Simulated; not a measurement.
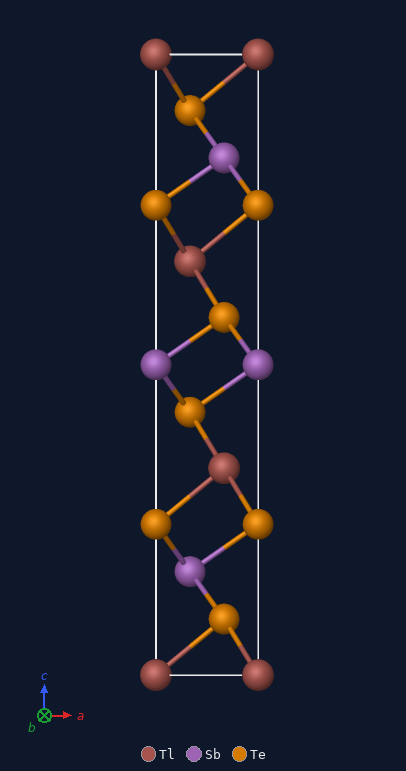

View along the b axis, drawn as a ball-and-stick model. One conventional unit cell is framed, with atoms on its boundary repeated.

The cell is given by a = 4.425 Å, b = 4.425 Å, c = 23.303 Å, α = 90.00°, β = 90.00°, γ = 120.00°.

The composition is TlSbTe$_{2}$.

Identify the Bravais lattice.

Answer. Rhombohedral (trigonal R) lattice; the crystal system is trigonal.

Describe the connectivity.

Answer. The bonds build a three-dimensional framework.

Starting structure: a structure based on an entry of the Crystallography Open Database. Earlier steps of the study may have refined or changed the cell and positions. The program was used for an electronic-structure calculation on it.

Run time: the PBE+D3(BJ) single point behind this (4 atoms in its input) took 3.9 s of wall time on 2 threads of Arm Neoverse V2, with a peak memory of 0.47 GiB. The host was shared, so the time is rough. The program was a development build.
